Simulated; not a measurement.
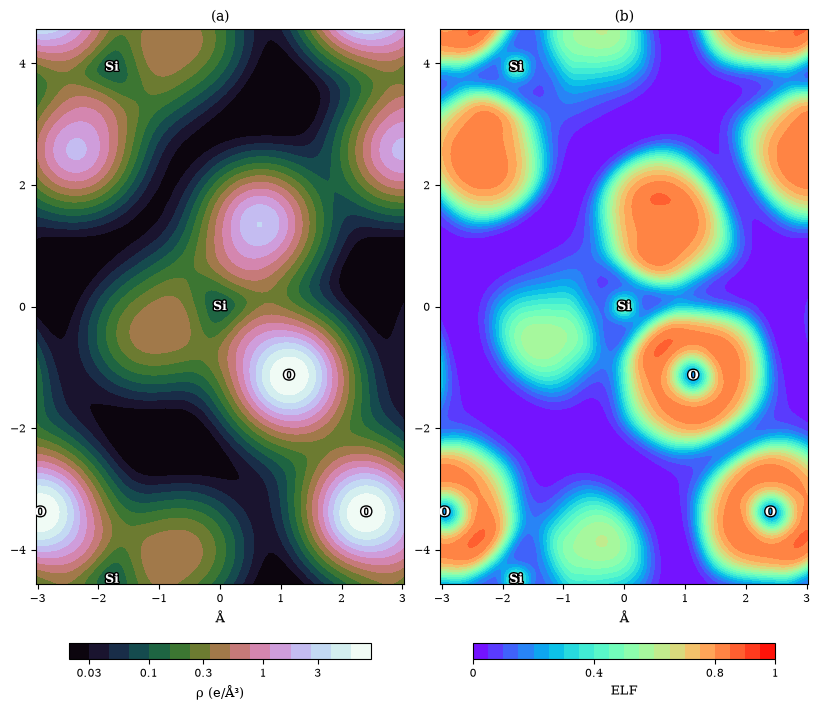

Figure. SiO2. (a) valence electron density; (b) electron localisation function on the (110) plane of the conventional cell.

Space group P1; PAW files of the earlier set (soft_1).

All numbers below come from DFT LDA, scalar-relativistic, plane waves, PAW.

> Read the bonding off the picture.

- Atoms in the plane: Si and O.
- Atoms just off the plane (Si, 0.9 Å away and O, 0.5 Å away) can leave unmarked features too.
- Si–O (1.61 Å): ρ is about 1.3 e/Å³ halfway; the ELF peaks at about 0.85 between the atoms (a shared but strongly polarised pair).
- Between the atoms the lowest density in this plane is 0.01 e/Å³.
- The ELF also peaks beside O, away from the bonds: lone-pair regions.

Timing: the LDA single point behind this (9 atoms in its input) took 48 s on 2 threads of Arm Neoverse N1, with a peak memory of 0.52 GiB. The host was shared, so the time is rough. The program was a development build.
